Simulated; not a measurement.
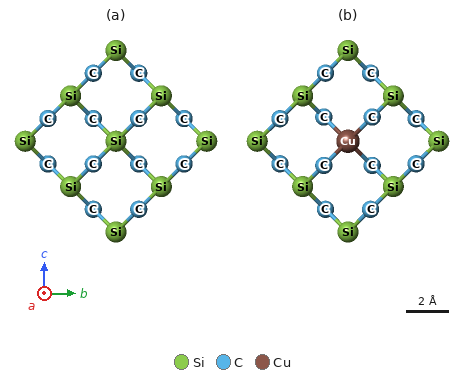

Left: perfect SiC. Right: the same region with one point defect, after relaxing the atoms in a supercell of 32 sites. Style: ball-and-stick. Shown: the atoms within 4.6 Å of one point, in a slice 3.4 Å thick across the line of sight, along the a axis.

Level of theory: DFT PBE, scalar-relativistic, plane waves, PAW. Settings: plane-wave cutoff 420 eV; k-point mesh 2 × 2 × 2; occupations gaussian; smearing width 0.01 eV; mesh shifted by (0.5, 0.5, 0.5); collinear spin. The cell is small and the k-mesh coarse, so the numbers are rough. A uniform background neutralises the charged cell. The axes drawn are those of the host's conventional cell.

**Which defect is it?**

A silicon atom is replaced by copper.

The charge state of the cell is −1.

**What does the relaxation do around it?**

In the host the Si atom has 4 C at 1.90 Å; the Cu atom ends with 4 C at 2.02 Å. Of the host's atoms, a carbon atom moves furthest from its site, by 0.13 Å.

Wall times with 32 atoms in the input, where recorded: PBE single point, 2.5 s on 4 threads of Arm Neoverse V1; PBE relaxation, 64 s on 4 threads of Arm Neoverse N1. Each time covers all that its run computed. The machines were shared, so the times are rough. The program was a development build.
